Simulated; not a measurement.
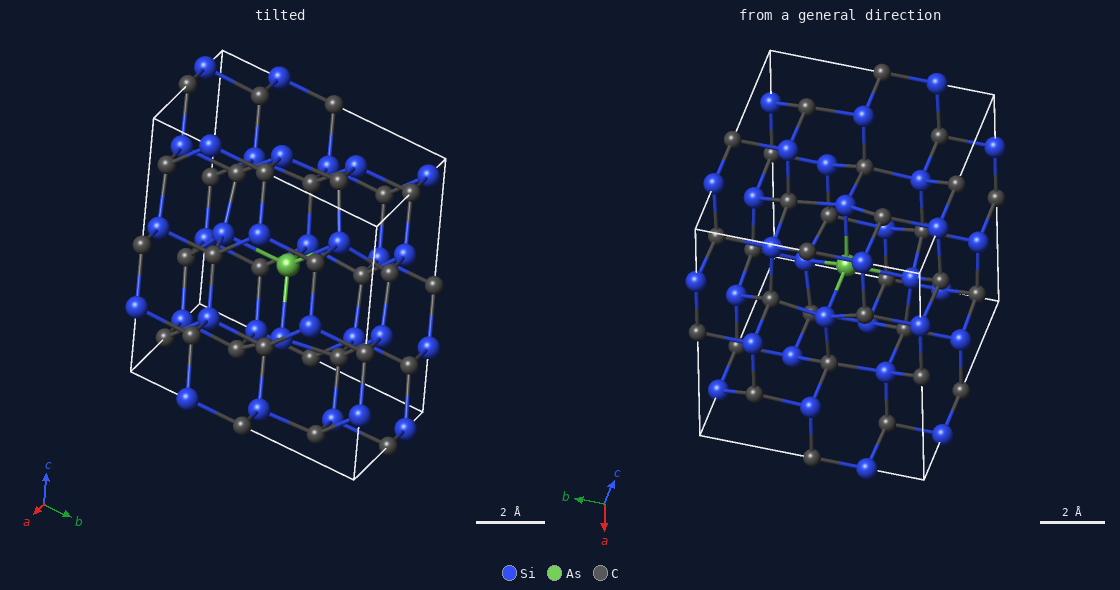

The crystal in a ball-and-stick representation, seen slightly off an axis and from a general direction. The lines enclose the supercell; boundary atoms appear with their images. The host is SiC, in a cell of 32 sites, and the cell carries a charge of +1.

Q: Describe the defect.

A: Arsenic on a carbon site (a substitutional impurity). It is bonded to four Si in a tetrahedral arrangement at about 2.2 Å.

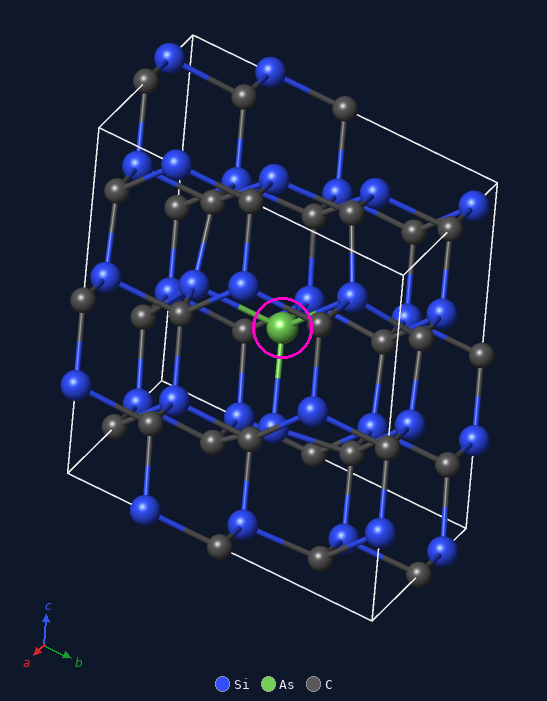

The same cell with a ring at the defect's site.

The atoms were relaxed in the host's cell with DFT PBEsol, scalar-relativistic, plane waves, PAW.

Timing: a run of the PBEsol relaxation behind this (32 atoms in its input) took 5.2 s of wall time on 8 threads of AMD EPYC 7B13 (Zen 3), with a peak memory of 0.78 GiB. The machine was shared, and the program was a development build.
